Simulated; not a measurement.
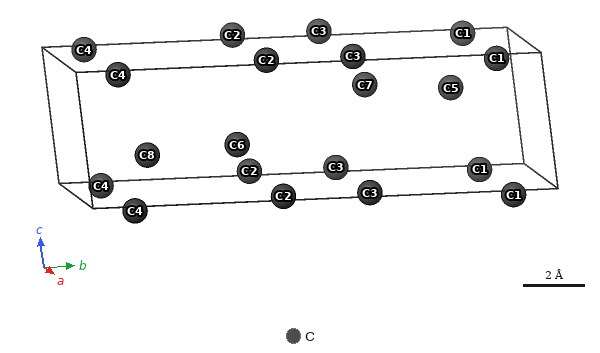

The structure (ball-and-stick view of the cell of the calculation, set on other vectors, seen slightly off an axis; atoms are numbered from 1 in the order of the input).

# Mending a single-point calculation on C

System: C (P2₁, 8 atoms in the cell).
Method of run A: DFT, PBE, plane waves, PAW, no spin polarisation.

The structure derives from an entry of the Crystallography Open Database. Some settings of this run were made unusual or wrong on purpose. Text and figures count atoms from 1; the logs count them from 0 in places.

### Input, run A
```yaml
crystal:
  lattice:
    - [4.75836526, 0.0, 0.0]
    - [-2.37918263, 4.1208652, 0.0]
    - [0.0, 0.0, 15.69339704]
  atoms:
    - { symbol: C, position: [-0.0553686895, -0.0405326938, 0.0929681641] }
    - { symbol: C, position: [0.0553686895, 0.0405326938, 0.5929681641] }
    - { symbol: C, position: [0.0553686895, 0.0405326938, 0.4070318359] }
    - { symbol: C, position: [-0.0553686895, -0.0405326938, 0.9070318359] }
    - { symbol: C, position: [0.2879862693, 0.6334703118, 0.1555285626] }
    - { symbol: C, position: [0.7120137307, 0.3665296882, 0.6555285626] }
    - { symbol: C, position: [0.3786803974, 0.6998630215, 0.3444714374] }
    - { symbol: C, position: [0.6213196026, 0.3001369785, 0.8444714374] }
basis:
  ecutwfc: 420
kpoints:
  mp_grid: { grid: [12, 12, 4] }
hamiltonian:
  xc: pbe
scf:
  occupations: { method: gaussian, width: 0.05 }
  max_iter: 100
output:
  forces: true
  eigenvalues: true
  stress: true
```

Launched with:
```bash
dft run input.yaml --threads 2 --pin off --max-ram 5120MiB --backend cpu --events-out ev --progress --plain --runs-dir out
```

Hardware: 2 threads of Intel Xeon @ 2.50GHz (Skylake/Cascade Lake), 189 GiB of memory available, shared host.

### Output, shortened to warnings, some set-up lines, iterations and results (run A)
```
Basis set: ecut = 420 eV, 5999 PW (Γ), exchange–correlation on 64×64×216 points (8 copies of the dense FFT grid, shifted against one another)
Symmetry: 2 space group operations
k-points: 222 of 576 (time reversal used)
Initial density: superposition of atomic densities (neutral atoms: chi_scale 0, normalization atom), corrected by the library's trained network
[...]
SCF iter   1: F=—  HF=-1950.303809 eV  |F-HF|=—  |Δ(HF+E_count)|=         —  Δρ=2.79e-3  dr2=2.60e-2  ethr=1.77e-3  ⟨swp⟩=3.0  Hψ=17766  notcnv=0
SCF iter   2: F=—  HF=-1950.306507 eV  |F-HF|=—  |Δ(HF+E_count)|=   2.70e-3  Δρ=9.64e-4  dr2=3.27e-3  ethr=8.13e-5  ⟨swp⟩=2.9  Hψ=11430  notcnv=0  defer=134
SCF iter   3: F=—  HF=-1950.306576 eV  |F-HF|=—  |Δ(HF+E_count)|=   6.92e-5  Δρ=3.09e-4  dr2=4.19e-4  ethr=1.02e-5  ⟨swp⟩=2.1  Hψ=8512  notcnv=0  defer=134
SCF iter   4: F=—  HF=-1950.306562 eV  |F-HF|=—  |Δ(HF+E_count)|=   1.45e-5  Δρ=1.64e-4  dr2=7.62e-5  ethr=1.31e-6  ⟨swp⟩=2.2  Hψ=8597  notcnv=0  defer=134
SCF iter   5: F=—  HF=-1950.306746 eV  |F-HF|=—  |Δ(HF+E_count)|=   1.85e-4  Δρ=3.23e-5  dr2=3.35e-6  ethr=2.38e-7  ⟨swp⟩=3.0  Hψ=9197  notcnv=0  defer=134
SCF iter   6: F=—  HF=-1950.306747 eV  |F-HF|=—  |Δ(HF+E_count)|=   4.78e-7  Δρ=6.99e-6  dr2=1.45e-7  ethr=1.05e-8  ⟨swp⟩=2.7  Hψ=8709  notcnv=0  defer=134
SCF iter   7: F=-1950.306747 eV  HF=-1950.306747 eV  |F-HF|=9.92e-10  |Δ(HF+E_count)|=   2.05e-8  Δρ=1.70e-6  dr2=7.17e-9  ethr=3.13e-10  ⟨swp⟩=6.6  Hψ=19782  notcnv=0
SCF 1 converged in 7 iterations: F = -1950.306747 eV  dr2 = 7.17e-9
SCF converged after 7 iterations
Free energy (F): -1950.306747 eV
Harris-Foulkes:  -1950.306747 eV  (|F-HF|=9.92e-10)
Internal energy: -1950.293370 eV  (E = F + TS)
E sigma→0 (E₀):  -1950.300058 eV
Entropy (-TS):   -0.013377 eV (-1.672 meV/atom)
Fermi energy:    -3.182567 eV
--- Per-component energies (eV) ---
  E_band       = -235.786426
  E_kinetic    = 544.670351
  E_local      = -1191.458926  (includes V_loc(G=0)·N_el)
  E_nonlocal   = 229.851546
  E_hartree    = 305.224183
  E_xc         = -328.604680
  E_vxc        = -400.185953  (∫ρ·V_xc dr)
  E_paw        = -774.790042  (= ΣΔE_a)
  E_vpaw       = -29.110744  (= ΣTr[D̂ρ^β])
  E_aug_tail   = -0.000000  (compensation charges beyond the density's cutoff)
  E_ewald      = -735.185802
  E_smearing   = -0.013377  (= −TS)
  E_closure    = -0.000000  (closes the sum)
  Σ components = -1950.306747   (vs F -1950.306747, Δ=0.00e0)
--- Forces (eV/Å), atoms counted from 1 ---
  atom   1  C     -0.09886188    -0.09850525     0.03048462
  atom   2  C      0.09886188     0.09850525     0.03048462
  atom   3  C      0.09808340     0.09842601    -0.03108337
  atom   4  C     -0.09808340    -0.09842601    -0.03108337
  atom   5  C      0.18695494     0.18538232    -0.27215275
  atom   6  C     -0.18695494    -0.18538232    -0.27215275
  atom   7  C     -0.18372546    -0.18528941     0.27275198
  atom   8  C      0.18372546     0.18528941     0.27275198
  max |Σ_I F_I| component: 9.42e-7 eV/Å
--- Stress (GPa, compression-positive) ---
      -10.246232      -0.020259       0.000000
       -0.020259     -10.246750       0.000000
        0.000000       0.000000      -9.628861
  P = ⅓ Tr σ = -10.0406 GPa (-100.406 kbar)
```

### What went wrong, and how is the input to be mended?

This input holds a deliberate fault: a lattice typed in bohr (`crystal.lattice`). Numbers in bohr are read as ångström, so the cell is 1.89 times too large and the atoms hardly bond. The program still converged, but the numbers can't be taken as results for the intended system.

A run of the same system that converges differs from this input as follows (lines with − go, lines with + come):
```diff
-    - [4.75836526, 0.0, 0.0]
-    - [-2.37918263, 4.1208652, 0.0]
-    - [0.0, 0.0, 15.69339704]
+    - [2.5180184915, 0.0, 0.0]
+    - [-1.2590092457, 2.1806679808, 0.0]
+    - [0.0, 0.0, 8.3045881819]
-  max_iter: 100
```

### Output, shortened to warnings, some set-up lines, iterations and results (run B)
```
Basis set: ecut = 420 eV, 909 PW (Γ), exchange–correlation on 36×36×120 points (8 copies of the dense FFT grid, shifted against one another)
Symmetry: 2 space group operations
k-points: 222 of 576 (time reversal used)
Initial density: superposition of atomic densities (neutral atoms: chi_scale 0, normalization atom), corrected by the library's trained network
[...]
SCF iter   1: F=—  HF=-2006.040174 eV  |F-HF|=—  |Δ(HF+E_count)|=         —  Δρ=3.52e-3  dr2=3.97e-3  ethr=1.77e-3  ⟨swp⟩=5.8  Hψ=25631  notcnv=0  defer=93
SCF iter   2: F=—  HF=-2006.039360 eV  |F-HF|=—  |Δ(HF+E_count)|=   8.14e-4  Δρ=1.49e-3  dr2=3.62e-4  ethr=1.24e-5  ⟨swp⟩=2.1  Hψ=10128  notcnv=0  defer=230
SCF iter   3: F=—  HF=-2006.039536 eV  |F-HF|=—  |Δ(HF+E_count)|=   1.76e-4  Δρ=5.93e-4  dr2=4.50e-5  ethr=1.13e-6  ⟨swp⟩=2.9  Hψ=8466  notcnv=0  defer=79
SCF iter   4: F=—  HF=-2006.039603 eV  |F-HF|=—  |Δ(HF+E_count)|=   6.68e-5  Δρ=9.41e-5  dr2=1.04e-6  ethr=1.41e-7  ⟨swp⟩=2.2  Hψ=8360  notcnv=0  defer=79
SCF iter   5: F=-2006.039605 eV  HF=-2006.039605 eV  |F-HF|=1.82e-8  |Δ(HF+E_count)|=   1.74e-6  Δρ=8.60e-6  dr2=1.26e-8  ethr=3.24e-9  ⟨swp⟩=2.5  Hψ=8246  notcnv=0  defer=79
SCF iter   6: F=-2006.039605 eV  HF=-2006.039605 eV  |F-HF|=8.64e-10  |Δ(HF+E_count)|=   1.97e-8  Δρ=1.48e-6  dr2=4.01e-10  ethr=3.93e-11  ⟨swp⟩=5.4  Hψ=18381  notcnv=0
SCF 1 converged in 6 iterations: F = -2006.039605 eV  dr2 = 4.01e-10
SCF converged after 6 iterations
Free energy (F): -2006.039605 eV
Harris-Foulkes:  -2006.039605 eV  (|F-HF|=8.64e-10)
Internal energy: -2006.039605 eV  (E = F + TS)
E sigma→0 (E₀):  -2006.039605 eV
Fermi energy:    15.583210 eV
--- Per-component energies (eV) ---
  E_band       = 137.359631
  E_kinetic    = 736.372275
  E_local      = -490.920162  (includes V_loc(G=0)·N_el)
  E_nonlocal   = 213.121663
  E_hartree    = 107.553467
  E_xc         = -389.299771
  E_vxc        = -483.278436  (∫ρ·V_xc dr)
  E_paw        = -793.567347  (= ΣΔE_a)
  E_vpaw       = -53.042697  (= ΣTr[D̂ρ^β])
  E_aug_tail   = 0.000068  (compensation charges beyond the density's cutoff)
  E_ewald      = -1389.299799
  E_smearing   = -0.000000  (= −TS)
  E_closure    = -0.000000  (closes the sum)
  Σ components = -2006.039605   (vs F -2006.039605, Δ=0.00e0)
--- Forces (eV/Å), atoms counted from 1 ---
  atom   1  C      0.64080775     0.59504803     0.00179600
  atom   2  C     -0.64080775    -0.59504803     0.00179600
  atom   3  C     -0.54887192    -0.59469100    -0.00462119
  atom   4  C      0.54887192     0.59469100    -0.00462119
  atom   5  C      0.42255801     0.48464395     0.02348174
  atom   6  C     -0.42255801    -0.48464395     0.02348174
  atom   7  C     -0.54666508    -0.48474293    -0.02065635
  atom   8  C      0.54666508     0.48474293    -0.02065635
  max |Σ_I F_I| component: 3.86e-7 eV/Å
--- Stress (GPa, compression-positive) ---
       -0.194532      -1.000144       0.000000
       -1.000144      -0.175641       0.000000
        0.000000       0.000000       0.823807
  P = ⅓ Tr σ = 0.1512 GPa (1.512 kbar)
```

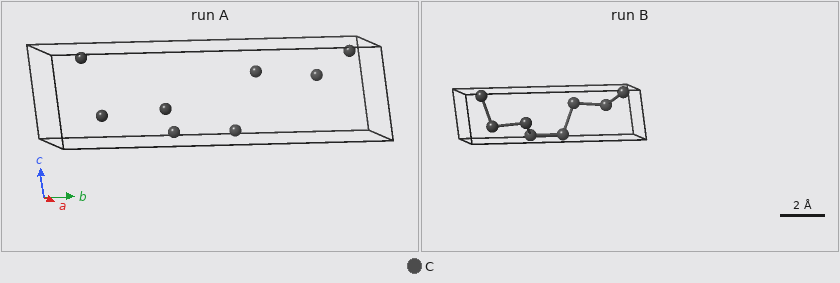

The two input geometries at one scale (ball-and-stick view of the cell of the calculation, set on other vectors, seen slightly off an axis). No atom moves by more than 0.005 Å relative to the cell. Cell: a = c 4.758 → 2.518 Å (−47.1 %), b 15.693 → 8.305 Å (−47.1 %). Volume −85.2 %. Among the contacts that change: C–C 2.990 → 1.582 Å, C–C 2.956 → 1.564 Å, C–C 2.928 → 1.549 Å, C–C 2.907 → 1.538 Å.

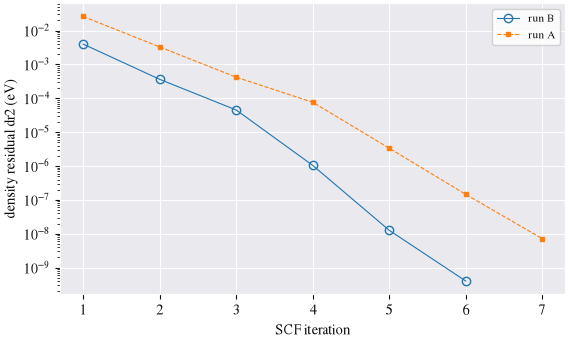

Convergence of the two runs: density residual dr2 against the SCF iteration. Run B takes 6 iterations in all, and run A takes 7.

### The two runs side by side

| quantity | run A | run B |
| --- | --- | --- |
| outcome | converged | converged |
| free energy per atom (eV) | −243.7883 | −250.7550 |
| energy per atom, smearing taken to zero (eV) | −243.7875 | −250.7550 |
| gap on the mesh (eV) | 0.00 | 4.50 |
| pressure (GPa) | −10.04 | 0.15 |
| volume per atom (Å³) | 38.47 | 5.70 |
| largest force (eV/Å) | 0.379 | 0.874 |
| SCF iterations | 7 | 6 |
| irreducible k-points | 222 | 222 |
| plane waves at Γ | 5999 | 909 |
| wall time (shared host) | 1.7 min | 23 s |

With the same functional and potentials, run B lies 6966.6 meV per atom lower. A gap of 4.50 eV opens on the mesh, where run A has none. The pressure goes from −10.04 to 0.15 GPa. The largest force goes from 0.379 to 0.874 eV/Å. The volume per atom goes from 38.47 to 5.70 Å³. The SCF takes 6 iterations against 7. The plane waves at Γ go from 5999 to 909. On the same kind of shared host run B took about 0.22 times as long.
